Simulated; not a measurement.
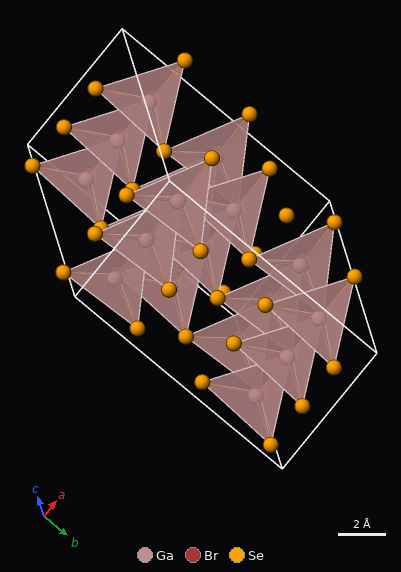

A defect cell of composition Ga18Se26Br, before the relaxation. A polyhedral model of the cell of the calculation (origin shifted), seen from a free direction.

Case: Br on a Se site (d), charge +0, atoms relaxed at the host's cell.

The calculation used an electronic-structure code, DFT PBEsol, scalar-relativistic, plane waves, PAW.

Set-up: plane-wave cutoff 420 eV; k-point mesh 2 × 2 × 2; occupations gaussian; smearing width 0.01 eV; collinear spin; atoms relaxed in a fixed cell; force threshold 0.025 eV/Å; at most 45 steps.

```
CELL_PARAMETERS angstrom
-11.48091 0.00000 0.00000
0.00000 11.51974 0.00000
5.74046 -5.75987 -8.30930
ATOMIC_POSITIONS crystal
Ga 0.66341 0.99025 0.66015
Ga 0.33008 0.99025 0.66015
Ga 0.99674 0.99025 0.66015
Ga 0.66341 0.65691 0.99348
Ga 0.66341 0.32358 0.32682
Ga 0.33008 0.65691 0.99348
Ga 0.33008 0.32358 0.32682
Ga 0.99674 0.65691 0.99348
Ga 0.99674 0.32358 0.32682
Ga 0.66341 0.66990 0.66015
Ga 0.33008 0.66990 0.66015
Ga 0.99674 0.66990 0.66015
Ga 0.66341 0.33657 0.99348
Ga 0.66341 0.00324 0.32682
Ga 0.33008 0.33657 0.99348
Ga 0.33008 0.00324 0.32682
Ga 0.99674 0.33657 0.99348
Ga 0.99674 0.00324 0.32682
Br 0.59002 0.41279 0.51338
Se 0.25669 0.41279 0.51338
Se 0.92336 0.41279 0.51338
Se 0.59002 0.07946 0.84671
Se 0.59002 0.74612 0.18005
Se 0.25669 0.07946 0.84671
Se 0.25669 0.74612 0.18005
Se 0.92336 0.07946 0.84671
Se 0.92336 0.74612 0.18005
Se 0.59002 0.76726 0.84671
Se 0.25669 0.76726 0.84671
Se 0.92336 0.76726 0.84671
Se 0.59002 0.43392 0.18005
Se 0.59002 0.10059 0.51338
Se 0.25669 0.43392 0.18005
Se 0.25669 0.10059 0.51338
Se 0.92336 0.43392 0.18005
Se 0.92336 0.10059 0.51338
Se 0.57647 0.74313 0.48627
Se 0.24313 0.74313 0.48627
Se 0.90980 0.74313 0.48627
Se 0.57647 0.40980 0.81960
Se 0.57647 0.07647 0.15293
Se 0.24313 0.40980 0.81960
Se 0.24313 0.07647 0.15293
Se 0.90980 0.40980 0.81960
Se 0.90980 0.07647 0.15293
```

> Where does the relaxation end?

The atom that moves furthest is Ga10 (0.27 Å along [1 2 2]). By element the largest moves are Ga 0.27 Å, Br 0.18 Å, Se 0.10 Å. The cell doesn't change. Among the contacts that change: Ga5–Br19 2.463 → 2.646 Å, Ga10–Br19 2.443 → 2.608 Å, Ga10–Se28 2.463 → 2.436 Å, Ga14–Se41 2.344 → 2.361 Å. Among the angles between lasting bonds that change: Br19–Ga10–Se37 112.0° → 100.7°, Br19–Ga5–Se31 109.3° → 99.4°, Se28–Ga10–Se30 101.9° → 108.7°. Over 3 accepted moves (4 points after the start) the energy falls by 0.430 eV per cell of the calculation. The largest force component goes from 1.2 to 0.018 eV/Å. The line search rejected the trial step at point 3 of the run, counted from 0. The program noted that the starting moments weren't kept. Cost: 7.7 min on 4 threads of Intel(R) Xeon(R) 6975P-C (Granite Rapids) (shared host), peak memory 8.5 GiB.

History of the run:

```csv
step,"E − E(0), meV/atom","largest force component, eV/Å",note
0,0.00,1.1981,
1,-8.20,0.2388,
2,-9.34,0.0711,
3,-8.88,0.4123,rejected
4,-9.55,0.0182,
```

The end point in the same view:

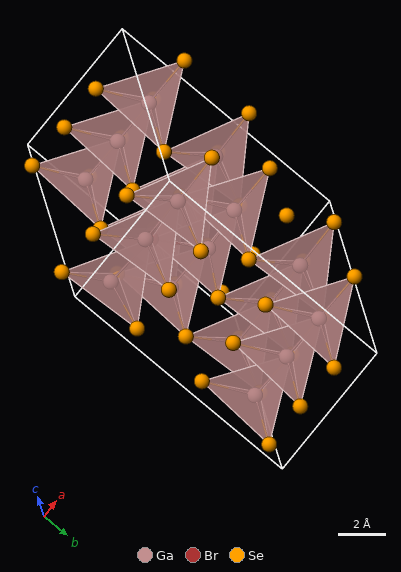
